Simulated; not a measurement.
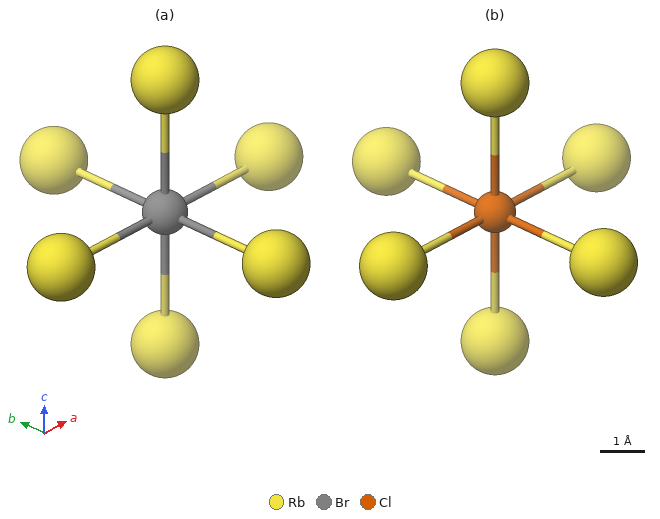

Left: perfect RbBr. Right: the same region with one point defect, after relaxing the atoms in a supercell of 32 sites. A ball-and-stick model of the atoms within 4.6 Å of one point, in a slice 5.0 Å thick across the line of sight, seen from a free direction.

Level of theory: DFT PBE, scalar-relativistic, plane waves, PAW. Set-up: plane-wave cutoff 420 eV; k-point mesh 2 × 2 × 2; occupations gaussian; smearing width 0.01 eV; mesh shifted by (0.5, 0.5, 0.5); collinear spin. The cell is small and the k-mesh coarse, so the numbers are rough. A uniform background neutralises the charged cell. The axes drawn are those of the host's conventional cell.

Q: What kind of defect was made?

A: A bromine atom is replaced by chlorine.

The charge state of the cell is +1.

Q: How does the lattice respond?

A: In the host the Br atom has 6 Rb at 3.51 Å; the Cl atom ends with 6 Rb at 3.43 Å. Of the host's atoms, a rubidium atom moves furthest from its site, by 0.08 Å.

Wall time of the runs with 32 atoms in the input, where recorded: PBE single point, 10 s on 4 threads of Arm Neoverse V2; PBE relaxation, 69 s on 4 threads of Arm Neoverse V1. Each time covers all that its run computed. The machines were shared, and the program was a development build.
